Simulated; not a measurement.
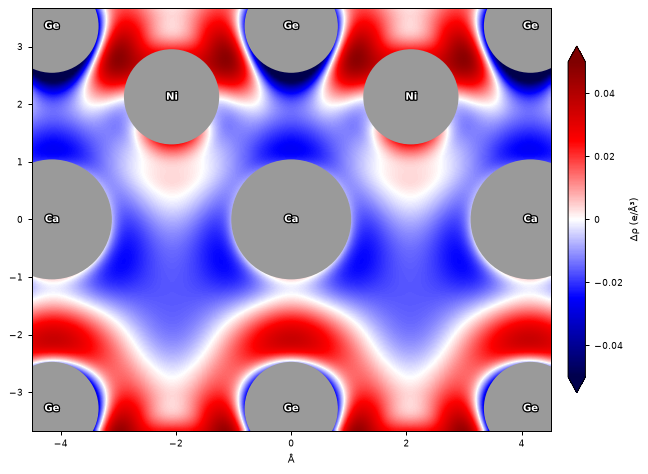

Figure. CaNiGe. Deformation density (self-consistent density less superposed neutral spherical atoms): a map on the (100) plane of the conventional cell, with grey discs over the atomic cores. Cores are masked to 1.0 Å (Ca), 0.8 Å (Ni) and 0.8 Å (Ge).

Space group P4/nmm; computed without spin polarisation. The cell comes from a database of computed structures, not from a measurement.

All numbers below come from DFT PBE, scalar-relativistic, plane waves, PAW.

The plotted fields are those of the smooth pseudo-waves, so they aren't physical inside the PAW spheres.

**Read the map: where is density gained and where lost?**

Ge–Ni (2.41 Å): Δρ is +0.05 e/Å³ at the midpoint.
- Ni–Ni (2.94 Å): Δρ is +0.010 e/Å³ at the midpoint (this contact isn't in the plane drawn).
- Ca–Ni (2.97 Å): Δρ is −0.010 e/Å³ at the midpoint.
- Ca–Ge (3.07 Å): Δρ is about zero at the midpoint (this contact isn't in the plane drawn).
- Over the whole cell, outside the masked cores, the largest gain, 0.05 e/Å³, lies 1.2 Å from a nickel nucleus and 1.2 Å from a germanium one, and the largest loss lies at the edge of the masked core of Ge.
- In all about 0.15 e an atom is rearranged against the free atoms.
- Bader charges: Ca +1.26, Ni −0.39 and Ge −0.87 e. Among metals such charges hang on how the charge between the atoms is shared out.

Cost: the run behind this (6 atoms in its input) took 64 s (wall time) on 2 threads of Arm Neoverse N1, with a peak memory of 0.56 GiB. Command: `dft run input.yaml --threads 2 --pin off --max-ram 4096MiB --backend cpu --events-out ev --progress --plain --runs-dir out`. The host was shared with other jobs. The program was a development build.
